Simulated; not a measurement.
System: HfS₂, space group P-3m1 (No. 164).

Input file:
```
crystal:
  lattice:
    - [3.632761135, 0.0, 0.0]
    - [-1.8163805675, 3.1460634288, 0.0]
    - [0.0, 0.0, 6.0898727765]
  atoms:
    - { symbol: Hf, position: [0.0, 0.0, 0.0] }
    - { symbol: S, position: [0.6666666667, 0.3333333333, 0.7617535247] }
    - { symbol: S, position: [0.3333333333, 0.6666666667, 0.2382464753] }
basis:
  ecutwfc: 420
kpoints:
  mp_grid: { grid: [12, 12, 6] }
hamiltonian:
  xc: pbe
scf:
  occupations: { method: fixed }
output:
  eigenvalues: true
phonons:
  method: dfpt
  dielectric: true
  rigid_motions: translations
  eigenvectors: true
```

Launched with:
```bash
dft run input.yaml --threads 1 --pin off --max-ram 3072MiB --backend cpu --events-out ev --progress --plain --runs-dir out
```

How it was computed, with an electronic-structure code: optical phonons of an insulator on the approach to the zone centre along x, y and z with the field of polar modes, imaginary frequencies are negative; plane waves with PAW datasets. Level: PBE, no spin polarisation.

| setting | value |
| --- | --- |
| wave cutoff | 420 eV |
| k mesh | 12×12×6 |
| occupations | fixed |
| pressure | 1 GPa |

Describe the result: the polar optical modes, transverse and longitudinal, for each direction of approach to the zone centre.

Along x the polar lines lie at 145.5, 299.3, 301.0 cm⁻¹; along y the polar lines lie at 145.5, 299.3, 301.0 cm⁻¹; along z the polar lines lie at 145.5, 316.7 cm⁻¹ (lines above 2 % of the strongest).

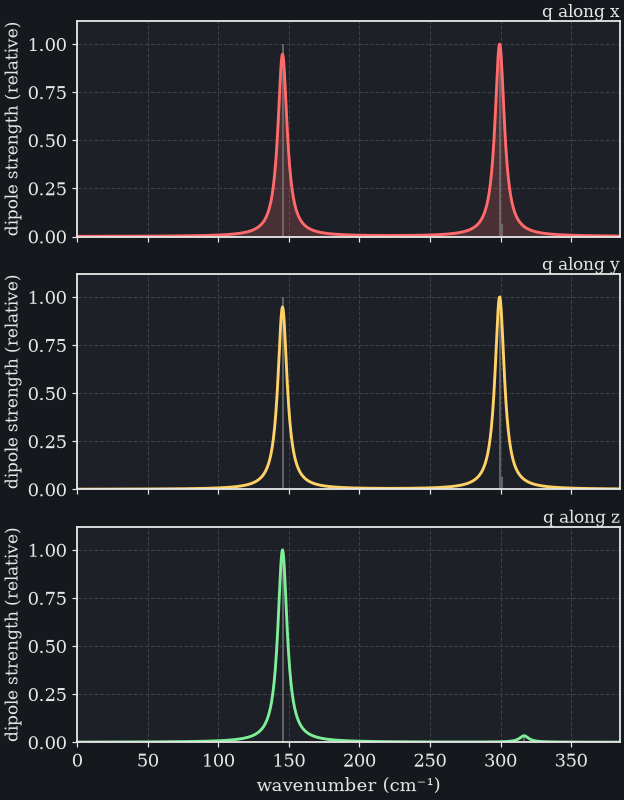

Lines are broadened by Lorentzians of 8 cm⁻¹ full width; each panel is scaled to its strongest line.

Note: weakly bound, no dispersion correction.

Time and hardware: the PBE phonon run behind this took 5.5 min of wall time on one thread of Intel Xeon at 2.8 GHz (Skylake/Cascade Lake), with a peak memory of 1.7 GiB. The host was shared, so the time is rough. The program was a development build.
